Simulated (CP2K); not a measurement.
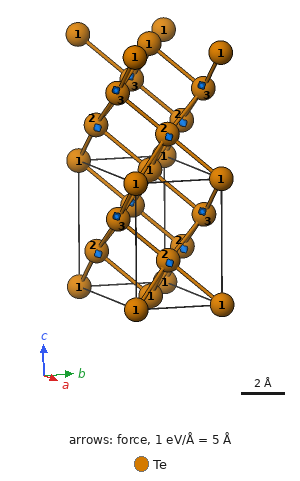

Starting geometry of solid Te (set up in C2/m) with the computed forces as blue arrows. A ball-and-stick model of the conventional cell (2 times the calculation's cell), repeated 1 × 1 × 2 with one cell outlined, seen slightly off an axis. Lengths and directions refer to the drawn axes.

The run lets cell and atoms move.

All numbers below come from Kohn-Sham DFT of a periodic cell, LDA, GTH-PADE with UZH-TZVP basis in CP2K.

Input file:
```
&GLOBAL
  PROJECT te_vcrelax
  RUN_TYPE CELL_OPT
  PRINT_LEVEL LOW
&END GLOBAL
&FORCE_EVAL
  METHOD QS
  STRESS_TENSOR ANALYTICAL
  &DFT
    BASIS_SET_FILE_NAME BASIS_MOLOPT_UZH
    POTENTIAL_FILE_NAME GTH_POTENTIALS
    &MGRID
      CUTOFF 450
      REL_CUTOFF 60
      NGRIDS 5
    &END MGRID
    &QS
      METHOD GPW
      EPS_DEFAULT 1.0E-9
      EXTRAPOLATION USE_PREV_P
    &END QS
    &KPOINTS
      SCHEME MONKHORST-PACK 6 6 4
      GAMMA_CENTERED T
    &END KPOINTS
    &SCF
      SCF_GUESS ATOMIC
      EPS_SCF 1.0E-6
      MAX_SCF 100
      ADDED_MOS 12
      CHOLESKY OFF
      EPS_EIGVAL 1.0E-7
      &DIAGONALIZATION ON
        ALGORITHM STANDARD
      &END DIAGONALIZATION
      &MIXING ON
        METHOD BROYDEN_MIXING
        ALPHA 0.4
        BETA 1.5
        NBUFFER 8
      &END MIXING
      &SMEAR ON
        METHOD FERMI_DIRAC
        ELECTRONIC_TEMPERATURE [K] 580.226
      &END SMEAR
    &END SCF
    &XC
      &XC_FUNCTIONAL
        &LDA_X
        &END LDA_X
        &LDA_C_PW
        &END LDA_C_PW
      &END XC_FUNCTIONAL
    &END XC
    &PRINT
      &KPOINTS ON
      &END KPOINTS
      &MULLIKEN ON
        &EACH
          CELL_OPT 0
        &END EACH
        ADD_LAST NUMERIC
      &END MULLIKEN
      &MO ON
        ENERGIES T
        OCCUPATION_NUMBERS T
        &EACH
          QS_SCF 0
          CELL_OPT 0
        &END EACH
        ADD_LAST NUMERIC
      &END MO
    &END PRINT
  &END DFT
  &SUBSYS
    &CELL
      A 4.3828513240 0.0000000000 0.0000000000
      B 2.2770192665 3.7449391168 0.0000000000
      C -0.0821881412 -0.0462155504 5.9760906531
      PERIODIC XYZ
    &END CELL
    &COORD
      Te  0.0000000000 0.0000000000 0.0000000000
      Te  2.0330282551 1.1432004473 2.0247562264
      Te  4.5446541942 2.5555231191 3.9513344267
    &END COORD
    &KIND Te
      BASIS_SET TZVP-MOLOPT-PBE-GTH-q6
      POTENTIAL GTH-PADE-q6
    &END KIND
    &PRINT
      &ATOMIC_COORDINATES ON
      &END ATOMIC_COORDINATES
      &CELL ON
      &END CELL
    &END PRINT
  &END SUBSYS
  &PRINT
    &FORCES ON
    &END FORCES
    &STRESS_TENSOR ON
    &END STRESS_TENSOR
  &END PRINT
&END FORCE_EVAL
&MOTION
  &CELL_OPT
    OPTIMIZER BFGS
    MAX_ITER 40
    MAX_FORCE [eV*angstrom^-1] 0.03
    RMS_FORCE [eV*angstrom^-1] 0.03
    MAX_DR 1.0E-2
    RMS_DR 1.0E-2
    EXTERNAL_PRESSURE [bar] 20000.0
    PRESSURE_TOLERANCE [bar] 300
    KEEP_SPACE_GROUP T
  &END CELL_OPT
  &PRINT
    &TRAJECTORY ON
    &END TRAJECTORY
    &CELL ON
    &END CELL
    &FORCES ON
    &END FORCES
    &STRESS ON
    &END STRESS
    &RESTART OFF
    &END RESTART
    &RESTART_HISTORY OFF
    &END RESTART_HISTORY
  &END PRINT
&END MOTION
```

Command:
```bash
OMP_NUM_THREADS=1 cp2k.psmp -i te_vcrelax.inp -o te_vcrelax.out
```

> What follows when this structure is relaxed?

It isn't relaxed: the largest force vector, on Te atoms, is 0.12 eV/Å. The atoms end up moving mostly along the starting forces (cosine between the two patterns 0.95). The largest moves relative to the cell, 0.19 Å, are those of Te2 and Te3. Te2 goes along [3 0 −1]. The volume changes by −8.0 %, with a 7.641 → 7.979 Å (+4.4 %), b 4.296 → 4.447 Å (+3.5 %), c 5.977 → 5.091 Å (−14.8 %), β 90.9° → 91.7°, γ 90.0° → 89.9°. Some distances before and after: Te2–Te3 3.466 → 3.112 Å, Te1–Te2 3.306 → 3.117 Å, Te2–Te3 (another image) 3.034 → 3.117 Å, Te1–Te2 (another image) 3.089 → 3.112 Å. Bond angles that change, for instance: Te1–Te2–Te3 100.5° → 85.7°, Te2–Te1–Te2 81.1° → 90.9°, Te2–Te1–Te3 98.9° → 89.1°. The space group stays C2/m (No. 12). Over 36 geometry steps the energy falls by 22.1 meV per atom. With the target pressure of 2 GPa, the enthalpy E + pV changes by −54.6 meV per atom. Largest force component: 0.093 eV/Å at the start, 0.00098 eV/Å at the end.

Time and hardware: the LDA cell relaxation behind this (3 atoms in its input) took 4.6 min (wall time) on one thread of Arm Neoverse V1. The host was shared, so the time is rough.
